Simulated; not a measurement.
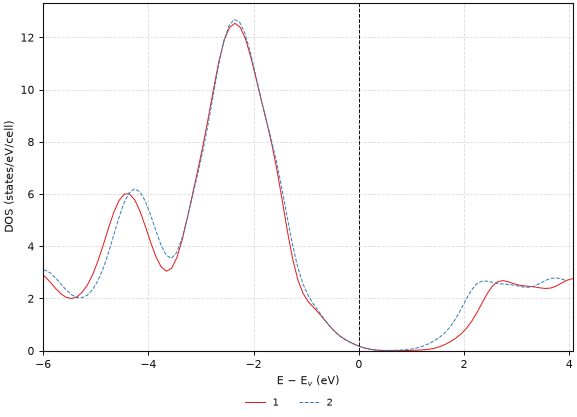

Total densities of states of CuI, space group Cmcm (No. 63), 4 atoms in the primitive cell, relaxed with r2SCAN+rVV10, then under −2.05 % hydrostatic strain (a = 4.92 Å, b = 4.92 Å, c = 4.23 Å, α = 90.00°, β = 90.00°, γ = 91.44°), by two methods on the same cell. The DOS curves are built from the levels of the k mesh with Gaussians 0.55 eV wide, which also blur the band edges; ripples of that width can come from the mesh. Each is counted from its own valence-band top.

Which curve is which? The methods: PBE, r2SCAN.

Answer. 1 is r2SCAN; 2 is PBE. r2SCAN gives a gap of 1.28 eV and PBE gives a gap of 0.87 eV.

Settings. r2SCAN: built-in PAW set, no spin polarisation, no spin-orbit coupling, 6×6×6 k mesh, 500 eV cutoff, fixed occupations. PBE: built-in PAW set, no spin polarisation, no spin-orbit coupling, 6×6×6 k mesh, 420 eV cutoff, Fermi-Dirac smearing of 0.02 eV.

Gaps are the smallest over all k points computed. The cell is at 4 GPa in PBE and 3 GPa in r2SCAN. Spin-orbit coupling is left out, which matters for I. LDA, GGA and most meta-GGA functionals understate gaps. The usual form of CuI is zincblende. r2SCAN: the PAW data sets were made with another functional.

Wall times with 4 atoms in the input: PBE single point, 7.8 s; r2SCAN single point, 17 s. They ran on 4 threads of Arm Neoverse N1. Launch command: `dft run input.yaml --threads 4 --pin off --max-ram 4608MiB --backend cpu --events-out ev --progress --plain --runs-dir out`. The times give a sense of scale, and aren't a controlled comparison. The hosts were shared, and the program was a development build.
